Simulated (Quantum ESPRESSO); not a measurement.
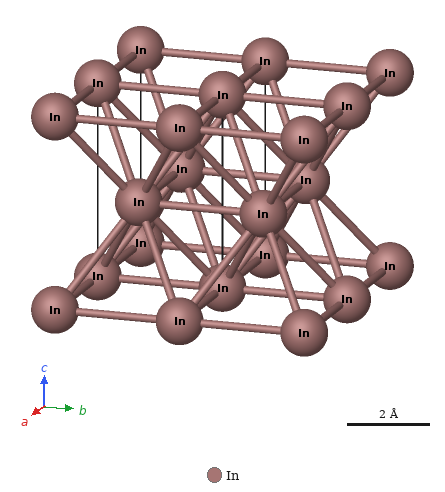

Fig. 1: The structure (ball-and-stick view of the cell 2 times as large as that of the calculation, set on its symmetry axes, repeated 2 × 2 × 1, seen slightly off an axis). An atom can appear more than once, as a periodic image. Near neighbours in the periodic cell (some may lie outside the picture): In has 12 In at 3.25 to 3.38 Å.

Run report: In, band-structure run

The run: band-structure run of In (1 atom in the cell). Method and program: Kohn-Sham DFT of a periodic cell, PBEsol, GBRV 1.5 PBEsol, no spin polarisation (Quantum ESPRESSO 7.5).

The structure derives from an entry of the Crystallography Open Database.

## Input file
```
&CONTROL
  calculation = 'scf'
  prefix = 'pwscf'
  outdir = './tmp'
  pseudo_dir = './pseudo'
  tprnfor = .true.
  tstress = .true.
  disk_io = 'low'
/
&SYSTEM
  ibrav = 0
  celldm(1) = 8
  nat = 1
  ntyp = 1
  ecutwfc = 56
  ecutrho = 448
  nbnd = 12
  occupations = 'smearing'
  smearing = 'fd'
  degauss = 0.00367493
/
&ELECTRONS
  conv_thr = 2d-10
  electron_maxstep = 120
  mixing_beta = 0.5
/
ATOMIC_SPECIES
In   114.8180 in_pbesol_v1.4.uspp.F.UPF
CELL_PARAMETERS alat
 -0.3839616404744   0.3839616404744   0.5843269393108
  0.3839616404744  -0.3839616404744   0.5843269393108
  0.3839616404744   0.3839616404744  -0.5843269393108
ATOMIC_POSITIONS crystal
In     0.0000000000    0.0000000000    0.0000000000
K_POINTS automatic
11 11 11 0 0 0
```

## File bands.in
```
&CONTROL
  calculation = 'bands'
  prefix = 'pwscf'
  outdir = './tmp'
  pseudo_dir = './pseudo'
  disk_io = 'low'
  verbosity = 'high'
/
&SYSTEM
  ibrav = 0
  celldm(1) = 8
  nat = 1
  ntyp = 1
  ecutwfc = 56
  ecutrho = 448
  nbnd = 12
  occupations = 'smearing'
  smearing = 'fd'
  degauss = 0.00367493
/
&ELECTRONS
  conv_thr = 1d-08
  electron_maxstep = 120
  mixing_beta = 0.5
  diago_full_acc = .true.
  startingwfc = 'random'
/
ATOMIC_SPECIES
In   114.8180 in_pbesol_v1.4.uspp.F.UPF
CELL_PARAMETERS alat
 -0.3839616404744   0.3839616404744   0.5843269393108
  0.3839616404744  -0.3839616404744   0.5843269393108
  0.3839616404744   0.3839616404744  -0.5843269393108
ATOMIC_POSITIONS crystal
In     0.0000000000    0.0000000000    0.0000000000
K_POINTS crystal
60
 0.0000000000  0.0000000000  0.0000000000 1
 0.0000000000  0.0000000000  0.0714285714 1
 0.0000000000  0.0000000000  0.1428571429 1
 0.0000000000  0.0000000000  0.2142857143 1
 0.0000000000  0.0000000000  0.2857142857 1
 0.0000000000  0.0000000000  0.3571428571 1
 0.0000000000  0.0000000000  0.4285714286 1
 0.0000000000  0.0000000000  0.5000000000 1
-0.0719635548  0.0719635548  0.5000000000 1
-0.1439271097  0.1439271097  0.5000000000 1
-0.2158906645  0.2158906645  0.5000000000 1
-0.2632422205  0.2632422205  0.4526484441 1
-0.3105937764  0.3105937764  0.4052968882 1
-0.3579453323  0.3579453323  0.3579453323 1
-0.3132021657  0.3132021657  0.3132021657 1
-0.2684589992  0.2684589992  0.2684589992 1
-0.2237158327  0.2237158327  0.2237158327 1
-0.1789726661  0.1789726661  0.1789726661 1
-0.1342294996  0.1342294996  0.1342294996 1
-0.0894863331  0.0894863331  0.0894863331 1
-0.0447431665  0.0447431665  0.0447431665 1
 0.0000000000  0.0000000000  0.0000000000 1
 0.0625000000  0.0625000000 -0.0625000000 1
 0.1250000000  0.1250000000 -0.1250000000 1
 0.1875000000  0.1875000000 -0.1875000000 1
 0.2500000000  0.2500000000 -0.2500000000 1
 0.3125000000  0.3125000000 -0.3125000000 1
 0.3750000000  0.3750000000 -0.3750000000 1
 0.4375000000  0.4375000000 -0.4375000000 1
 0.5000000000  0.5000000000 -0.5000000000 1
 0.4526484441  0.5473515559 -0.4526484441 1
 0.4052968882  0.5947031118 -0.4052968882 1
 0.3579453323  0.6420546677 -0.3579453323 1
 0.2684589992  0.6065410008 -0.2684589992 1
 0.1789726661  0.5710273339 -0.1789726661 1
 0.0894863331  0.5355136669 -0.0894863331 1
 0.0000000000  0.5000000000  0.0000000000 1
 0.0416666667  0.4583333333  0.0416666667 1
 0.0833333333  0.4166666667  0.0833333333 1
 0.1250000000  0.3750000000  0.1250000000 1
 0.1666666667  0.3333333333  0.1666666667 1
 0.2083333333  0.2916666667  0.2083333333 1
 0.2500000000  0.2500000000  0.2500000000 1
 0.2916666667  0.2916666667  0.1723515559 1
 0.3333333333  0.3333333333  0.0947031118 1
 0.3750000000  0.3750000000  0.0170546677 1
 0.4166666667  0.4166666667 -0.0605937764 1
 0.4583333333  0.4583333333 -0.1382422205 1
 0.5000000000  0.5000000000 -0.2158906645 1
 0.5000000000  0.5000000000 -0.2632422205 1
 0.5000000000  0.5000000000 -0.3105937764 1
 0.5000000000  0.5000000000 -0.3579453323 1
 0.5000000000  0.5000000000 -0.4052968882 1
 0.5000000000  0.5000000000 -0.4526484441 1
 0.5000000000  0.5000000000 -0.5000000000 1
 0.0000000000  0.0000000000  0.5000000000 1
 0.0625000000  0.0625000000  0.4375000000 1
 0.1250000000  0.1250000000  0.3750000000 1
 0.1875000000  0.1875000000  0.3125000000 1
 0.2500000000  0.2500000000  0.2500000000 1
```

Command:
```bash
OMP_NUM_THREADS=1 mpirun -n 2 pw.x -nk 2 -in pw.in > pw.out
OMP_NUM_THREADS=1 mpirun -n 2 pw.x -nk 2 -in bands.in > bands.out
```

## The program's output
```
This program is part of the open-source Quantum ESPRESSO suite
     for quantum simulation of materials; please cite
         "P. Giannozzi et al., J. Phys.:Condens. Matter 21 395502 (2009);
         "P. Giannozzi et al., J. Phys.:Condens. Matter 29 465901 (2017);
         "P. Giannozzi et al., J. Chem. Phys. 152 154105 (2020);
          URL
     in publications or presentations arising from this work. More details at

     Message from routine setup:
     using ibrav=0 with symmetry is DISCOURAGED, use correct ibrav instead

     K-points division:     npool     =       2
     Subspace diagonalization in iterative solution of the eigenvalue problem:
     a serial algorithm will be used

     G-vector sticks info
     --------------------
     sticks:   dense  smooth     PW     G-vecs:    dense   smooth      PW
     Sum        1459     723    231                28295     9971    1873

     Using Slab Decomposition

     bravais-lattice index     =            0
     lattice parameter (alat)  =       8.0000  a.u.
     unit-cell volume          =     176.4256 (a.u.)^3
     number of atoms/cell      =            1
     number of atomic types    =            1
     number of electrons       =        13.00
     number of Kohn-Sham states=           12
     kinetic-energy cutoff     =      56.0000  Ry
     charge density cutoff     =     448.0000  Ry
     scf convergence threshold =      2.0E-10
     mixing beta               =       0.5000
     number of iterations used =            8  plain     mixing
     Exchange-correlation= SLA  PW   PSX  PSC
                           (   1   4  10   8   0   0   0)

     celldm(1)=   8.000000  celldm(2)=   0.000000  celldm(3)=   0.000000
     celldm(4)=   0.000000  celldm(5)=   0.000000  celldm(6)=   0.000000

     crystal axes: (cart. coord. in units of alat)
               a(1) = (  -0.383962   0.383962   0.584327 )
               a(2) = (   0.383962  -0.383962   0.584327 )
               a(3) = (   0.383962   0.383962  -0.584327 )

     reciprocal axes: (cart. coord. in units 2 pi/alat)
               b(1) = ( -0.000000  1.302213  0.855685 )
               b(2) = (  1.302213 -0.000000  0.855685 )
               b(3) = (  1.302213  1.302213  0.000000 )

     PseudoPot. # 1 for In read from file:
     in_pbesol_v1.4.uspp.F.UPF
     Pseudo is Ultrasoft + core correction, Zval = 13.0
     Generated by new atomic code, or converted to UPF format
     Using radial grid of  889 points,  6 beta functions with:
                l(1) =   0
                l(2) =   0
                l(3) =   1
                l(4) =   1
                l(5) =   2
                l(6) =   2
     Q(r) pseudized with  6 coefficients,  rinner =    1.400   1.400   1.400
                                                       1.400   1.400

     atomic species   valence    mass     pseudopotential
     In               13.00   114.81800     In( 1.00)

     16 Sym. Ops., with inversion, found

   Cartesian axes

     site n.     atom                  positions (alat units)
         1        In     tau(   1) = (   0.0000000   0.0000000   0.0000000  )

     number of k points=   126  Fermi-Dirac smearing, width (Ry)=  0.0037

     Number of k-points >= 100: set verbosity='high' to print them.

     Dense  grid:    28295 G-vectors     FFT dimensions: (  45,  45,  45)

     Smooth grid:     9971 G-vectors     FFT dimensions: (  32,  32,  32)

     Initial potential from superposition of free atoms

     starting charge      11.5000, renormalised to      13.0000
     Starting wfcs are    9 randomized atomic wfcs +    3 random wfcs

     Self-consistent Calculation

     iteration #  1     ecut=    56.00 Ry     beta= 0.50
     Davidson diagonalization with overlap
     ethr =  1.00E-02,  avg # of iterations =  5.9

     total energy              =    -131.72118226 Ry
     estimated scf accuracy    <       4.33295514 Ry

     iteration #  2     ecut=    56.00 Ry     beta= 0.50
     Davidson diagonalization with overlap
     ethr =  1.00E-02,  avg # of iterations =  2.1

     total energy              =    -133.15551251 Ry
     estimated scf accuracy    <       0.23721616 Ry

     iteration #  3     ecut=    56.00 Ry     beta= 0.50
     Davidson diagonalization with overlap
     ethr =  1.82E-03,  avg # of iterations =  2.1

     total energy              =    -133.18515623 Ry
     estimated scf accuracy    <       0.00915457 Ry

     iteration #  4     ecut=    56.00 Ry     beta= 0.50
     Davidson diagonalization with overlap
     ethr =  7.04E-05,  avg # of iterations =  5.1

     total energy              =    -133.18734401 Ry
     estimated scf accuracy    <       0.00131795 Ry

     iteration #  5     ecut=    56.00 Ry     beta= 0.50
     Davidson diagonalization with overlap
     ethr =  1.01E-05,  avg # of iterations =  6.5

     total energy              =    -133.18768113 Ry
     estimated scf accuracy    <       0.00000412 Ry

     iteration #  6     ecut=    56.00 Ry     beta= 0.50
     Davidson diagonalization with overlap
     ethr =  3.17E-08,  avg # of iterations =  2.8

     total energy              =    -133.18768284 Ry
     estimated scf accuracy    <       0.00000105 Ry

     iteration #  7     ecut=    56.00 Ry     beta= 0.50
     Davidson diagonalization with overlap
     ethr =  8.11E-09,  avg # of iterations =  2.0

     total energy              =    -133.18768314 Ry
     estimated scf accuracy    <       0.00000003 Ry

     iteration #  8     ecut=    56.00 Ry     beta= 0.50
     Davidson diagonalization with overlap
     ethr =  2.24E-10,  avg # of iterations =  2.1

     total energy              =    -133.18768315 Ry
     estimated scf accuracy    <          1.2E-09 Ry

     iteration #  9     ecut=    56.00 Ry     beta= 0.50
     Davidson diagonalization with overlap
     ethr =  8.97E-12,  avg # of iterations =  2.6

     End of self-consistent calculation

     Number of k-points >= 100: set verbosity='high' to print the bands.

     the Fermi energy is    10.1138 ev

!    total energy              =    -133.18768315 Ry
     estimated scf accuracy    <          5.0E-12 Ry
     smearing contrib. (-TS)   =      -0.00028978 Ry
     internal energy E=F+TS    =    -133.18739336 Ry

     The total energy is F=E-TS. E is the sum of the following terms:
     one-electron contribution =     -39.39068117 Ry
     hartree contribution      =      30.59636458 Ry
     xc contribution           =     -37.37309652 Ry
     ewald contribution        =     -87.01998026 Ry

     convergence has been achieved in   9 iterations

     Forces acting on atoms (cartesian axes, Ry/au):

     atom    1 type  1   force =     0.00000000    0.00000000    0.00000000

     Total force =     0.000000     Total SCF correction =     0.000000

     Computing stress (Cartesian axis) and pressure

          total   stress  (Ry/bohr**3)                   (kbar)     P=      -11.14
  -0.00006701  -0.00000000   0.00000000           -9.86       -0.00        0.00
  -0.00000000  -0.00006701  -0.00000000           -0.00       -9.86       -0.00
   0.00000000   0.00000000  -0.00009307            0.00        0.00      -13.69

=------------------------------------------------------------------------------=
   JOB DONE.
=------------------------------------------------------------------------------=
```

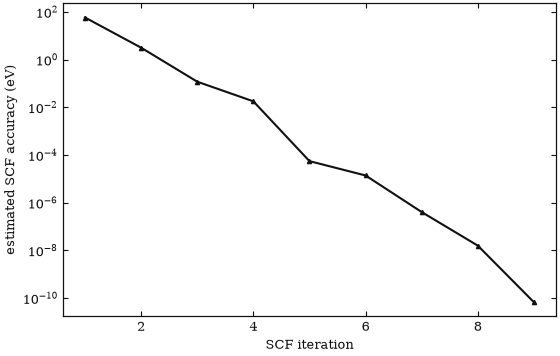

Fig. 2: Convergence of the self-consistent field: estimated SCF accuracy against the iteration. The field takes 9 iterations in all.

## Key numbers

- outcome: converged
- space group (tolerance 0.01 Å): I4/mmm (139)
- electrons treated: 13
- free energy: −1812.1107 eV
- Fermi energy: 10.114 eV
- gap on the k-point mesh: none (metallic)
- pressure: −1.11 GPa
- largest force (length of the vector): under 0.001 eV/Å
- hardware: 2 threads of Arm Neoverse V1, 24 GiB of memory available, shared host
- wall time: 20 s (CPU time 39 s)
- peak memory: 0.22 GiB
